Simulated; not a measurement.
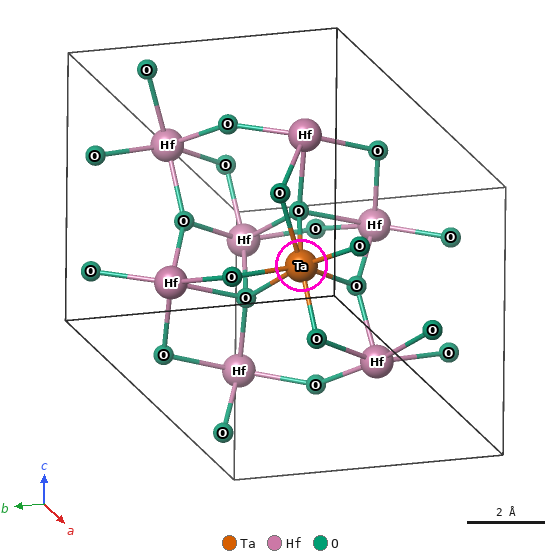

Drawn in the ball-and-stick manner and seen from a general direction. The lines enclose the supercell; boundary atoms appear with their images. The host is HfO₂, in a cell of 24 sites, and the cell carries a charge of +1. A ring marks the defect's site.

### What defect is present?

Tantalum on a hafnium site (a substitutional impurity). It is bonded to seven O at about 1.9 to 2.3 Å. Some metal-metal contacts may not be counted.

The atoms were relaxed in the host's cell with DFT PBE, scalar-relativistic, plane waves, PAW.

Run time: the PBE relaxation behind this (24 atoms in its input) took 33 s on 8 threads of Arm Neoverse V2, with a peak memory of 1.3 GiB. The machine was shared, and the program was a development build.
